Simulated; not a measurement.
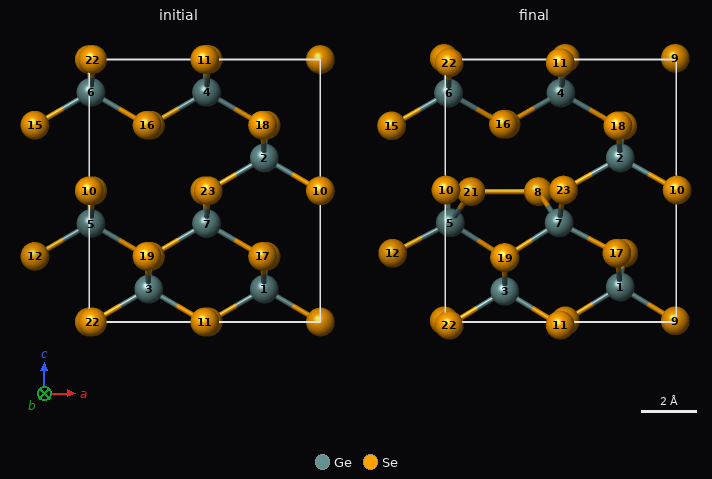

The structure of a defect cell of composition Ge7Se16 before (left) and after (right) a relaxation, at one scale.

A ball-and-stick model of the cell of the calculation (origin shifted), seen along the b axis.

Case: Ge vacancy, atoms relaxed.

Theory: DFT PBE, scalar-relativistic, plane waves, PAW. (plane-wave cutoff 420 eV; k-point mesh 4 × 4 × 2; occupations gaussian; smearing width 0.05 eV; no spin polarisation; atoms relaxed in a fixed cell; force threshold 0.02 eV/Å; at most 50 steps)

Question: Summarise the run.

Answer: The run was cut off at its time limit before it had confirmed the relaxation, so the last structure need not be the relaxed one. The largest moves, 0.83 Å, are those of Se atoms. By element the largest moves are Se 0.83 Å, Ge 0.14 Å. The cell stays as it was. Some distances before and after: Se–Se 4.146 → 2.484 Å, Se–Se 3.805 → 3.044 Å, Ge–Se 2.402 → 2.458 Å, Ge–Se 2.402 → 2.435 Å. New bonds form: Se–Se (4.15 → 2.48 Å). Bond angles that change, for instance: Se–Ge–Se 104.8° → 119.1°, Se–Ge–Se 104.8° → 92.6°, Se–Ge–Se 104.8° → 100.5°. The energy falls by 2.153 eV per cell of the calculation in 5 geometry steps. The largest force component goes from 0.53 to 0.41 eV/Å. Cost: 7.4 min on 4 threads of Arm Neoverse V1, with other jobs on the host, peak memory 3.4 GiB.
